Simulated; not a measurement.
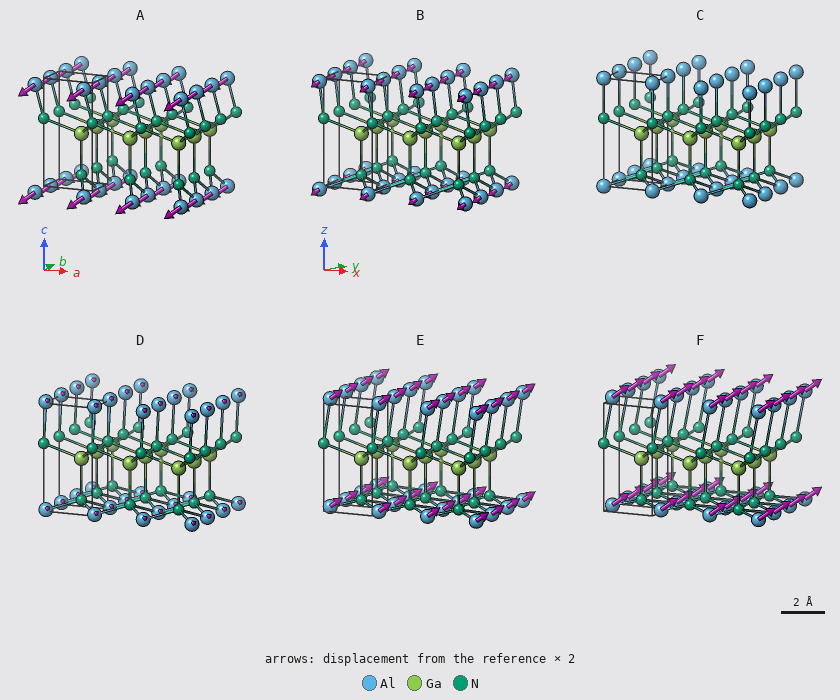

A scan of solid AlGaN₂ (P3m1) along one coordinate. A ball-and-stick model of the cell of the calculation, repeated 3 × 3 × 1 with one cell outlined, seen slightly off an axis. Purple arrows: displacements from the reference.

These are results of DFT r2SCAN, scalar-relativistic, plane waves, PAW, not measurements. Settings: plane-wave cutoff 500 eV; k-point mesh 12 × 12 × 6; occupations gaussian; smearing width 0.05 eV; no spin polarisation. Energies (free energies at the smearing named) are counted from the cell as listed in its source, which wasn't relaxed.

Which coordinate changes from frame to frame?

Answer. The whole Al sublattice is shifted rigidly, along Cartesian [1 1 1], all else fixed. In the frames the displacement is −0.50 Å (A), −0.25 Å (B), 0.00 Å (C), 0.125 Å (D), 0.375 Å (E), 0.50 Å (F). Their energies are 1.64 eV/cell, 0.47 eV/cell, 0.00 eV/cell, 0.15 eV/cell, 1.71 eV/cell, 3.53 eV/cell.

Run times: 6 of the runs behind this (r2SCAN single point; inputs of 4 atoms) took 22 s to 2 min of wall time each (median 1.8 min), on one thread of Arm Neoverse V2 or Intel Xeon at 2.5 GHz (Skylake/Cascade Lake). The hosts were shared, and the program was a development build.
